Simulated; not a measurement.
# Calculations on BeCo

**1. Relaxation**

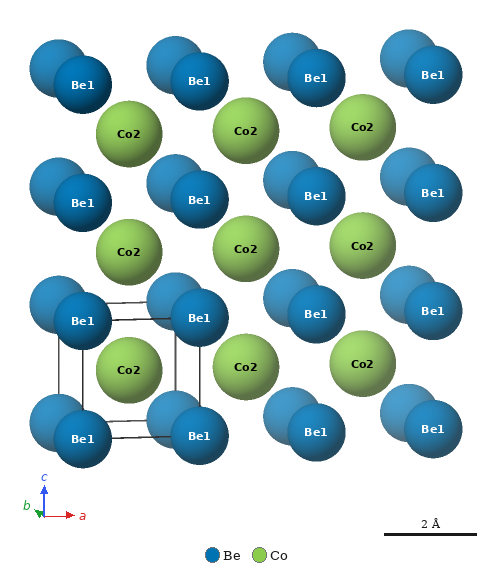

Starting structure of solid BeCo (set up in Pm-3m). A spheres-only model of the cell of the calculation, repeated 3 × 1 × 3 with one cell outlined, seen slightly off an axis.

All numbers below come from DFT r2SCAN, scalar-relativistic, plane waves, PAW.

The input:
```yaml
crystal:
  lattice:
    - [2.606, 0.0, 0.0]
    - [0.0, 2.606, 0.0]
    - [0.0, 0.0, 2.606]
  atoms:
    - { symbol: Be, position: [0.0, 0.0, 0.0] }
    - { symbol: Co, position: [0.5, 0.5, 0.5], spin: 0.74 }
basis:
  ecutwfc: 500
kpoints:
  mp_grid: { grid: [16, 16, 16] }
hamiltonian:
  xc: r2scan
scf:
  occupations: { method: gaussian, width: 0.1 }
output:
  forces: true
  stress: true
  eigenvalues: true
  populations: true
magnetization:
  spin_polarized: true
relax:
  adjacent_minimum: "off"
  f_tol: 0.005
  max_steps: 80
  cell: { stress_tol: 0.05 }
```

Run as
```bash
dft run input.yaml --threads 1 --pin off --max-ram 2560MiB --backend cpu --events-out ev --progress --plain --runs-dir out
```

**Where does the relaxation end?**

No atom moves by more than 0.005 Å relative to the cell. Cell: a = b = c 2.606 → 2.573 Å (−1.3 %). Volume −3.8 %. Near-neighbour distances that change, for instance: Be1–Co2 2.257 → 2.228 Å. The space group stays Pm-3m (No. 221). After 3 accepted moves (4 points after the start) the energy has fallen by 8.0 meV per atom. All forces vanish by symmetry, so only the cell relaxes. The pressure goes from −7.41 to −0.03 GPa. At 1 point the geometry stayed and the basis and grid were re-selected for the new cell (energy shift of 0.1 meV per atom at most each time).

The end point in the same view:

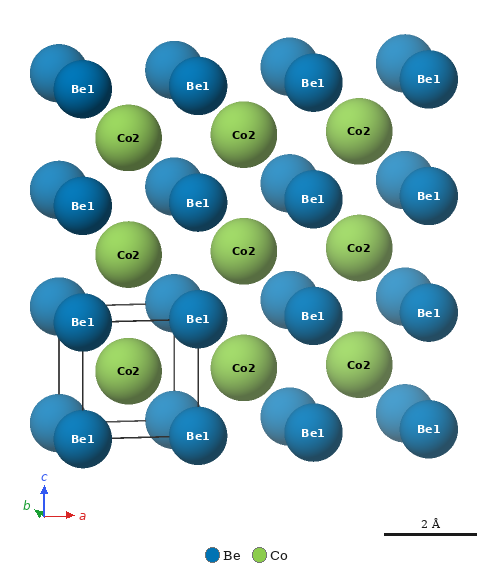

**2. A change**

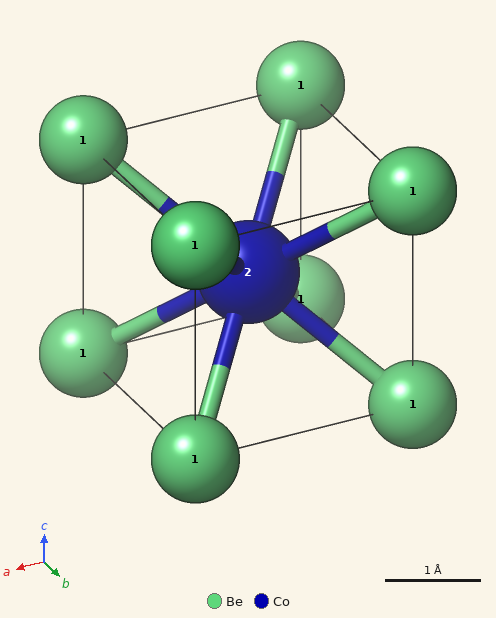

The starting point is crystalline BeCo (set up in Pm-3m). A ball-and-stick model of the cell of the calculation, seen from a free direction.

Theory: DFT r2SCAN, scalar-relativistic, plane waves, PAW. Settings: plane-wave cutoff 500 eV; occupations gaussian; smearing width 0.1 eV; collinear spin. The k-mesh is chosen for each cell (16×16×16, 18×18×18).

Now this is done to it. The crystal is put under a hydrostatic pressure of 50 GPa. Cell and atoms are relaxed at that pressure.

Input file:
```yaml
crystal:
  lattice:
    - [2.4294232343, 0.0, 0.0]
    - [0.0, 2.4294232343, 0.0]
    - [0.0, 0.0, 2.4294232343]
  atoms:
    - { symbol: Be, position: [0.0, 0.0, 0.0] }
    - { symbol: Co, position: [0.5, 0.5, 0.5], spin: 0.45 }
basis:
  ecutwfc: 500
kpoints:
  mp_grid: { grid: [18, 18, 18] }
hamiltonian:
  xc: r2scan
scf:
  occupations: { method: gaussian, width: 0.1 }
output:
  forces: true
  stress: true
  eigenvalues: true
  populations: true
magnetization:
  spin_polarized: true
relax:
  adjacent_minimum: "off"
  f_tol: 0.008
  max_steps: 50
  cell: { stress_tol: 0.08, p_target: 50.0 }
```

Launched with:
```bash
dft run input.yaml --threads 1 --pin off --max-ram 2560MiB --backend cpu --events-out ev --progress --plain --runs-dir out
```

> What is the effect?

The drawn cell changes as follows: a = b = c 2.573 → 2.433 Å (−5.4 %); the volume changes by −15.5 %. The atoms keep their places relative to the cell (all moves are under 0.005 Å). Among the bonded contacts that change: Be–Co 2.228 → 2.107 Å. The space group stays Pm-3m (No. 221). Energy change: +178 meV per atom. (The two runs use different k-meshes.) The pressure goes from 0.0 to 50.0 GPa. The absolute magnetisation per cell goes from 0.58 to 0.35 μB (net moment 0.45 and 0.30 μB).

Drawn alike, the variant:

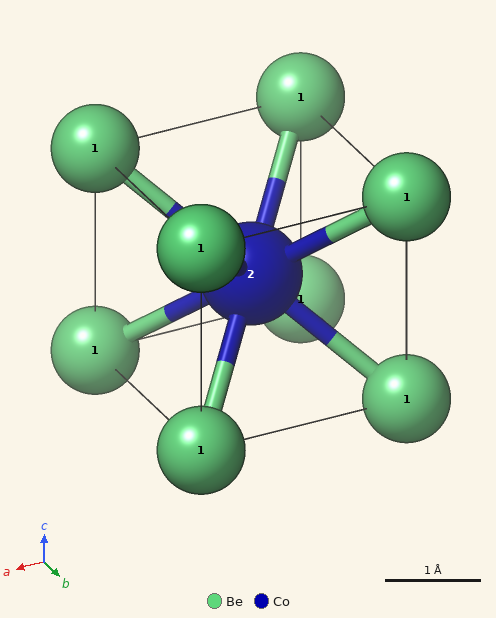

**3. Series**

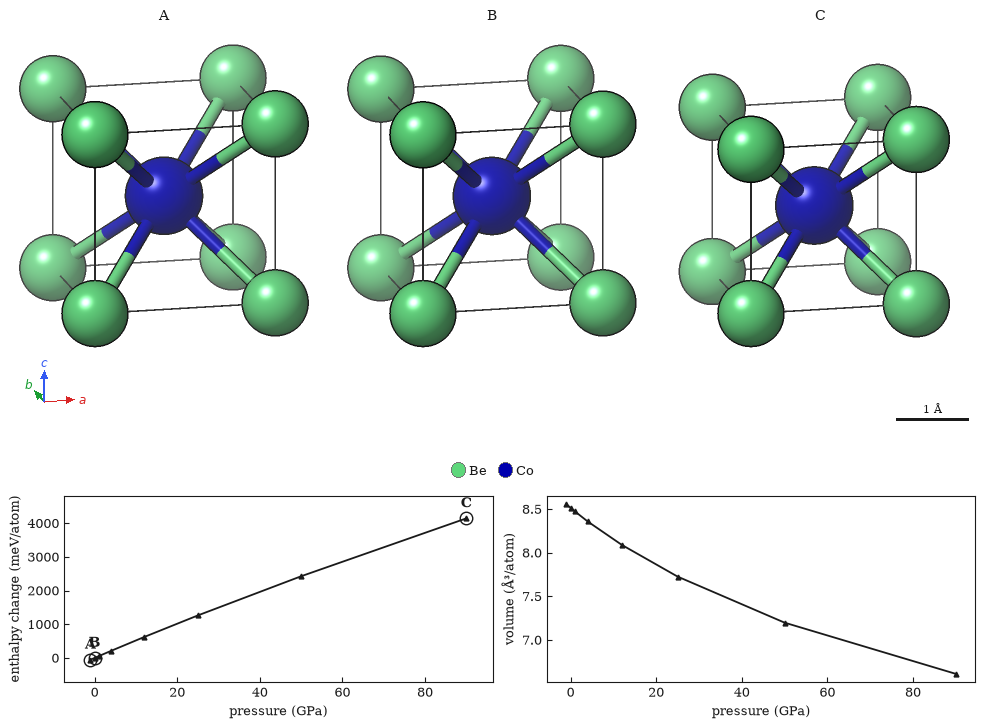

Members of a series of calculations on a crystal of BeCo (set up in Pm-3m), marked on the first curve. Style: ball-and-stick. Shown: the cell of the calculation, slightly off an axis.

Level of theory: DFT r2SCAN, scalar-relativistic, plane waves, PAW. Settings: plane-wave cutoff 500 eV; occupations gaussian; smearing width 0.1 eV; collinear spin. The k-mesh is chosen for each cell (16×16×16, 18×18×18).

> How does the crystal respond to pressure?

The structure is relaxed at several pressures. A (pressure −1.0 GPa): enthalpy change −53.2 meV/atom, volume 8.56 Å³ per atom. B (pressure 0.0 GPa): enthalpy change 0.0 meV/atom, volume 8.52 Å³ per atom. C (pressure 90.0 GPa): enthalpy change 4144 meV/atom, volume 6.61 Å³ per atom. The rest compares A with C. The volume changes by −22.7 %, with a = b = c 2.577 → 2.365 Å (−8.2 %). Near-neighbour distances before and after: Be–Co 2.232 → 2.048 Å.

Time and hardware: 8 of the runs behind this (inputs of 2 atoms) needed 39 to 88 s of wall time each (median 60 s), on one thread of Arm Neoverse V2 or Intel Xeon at 2.7 GHz. Of these: r2SCAN cell relaxation, 88 s. The hosts were shared, so the times are rough. The program was a development build.
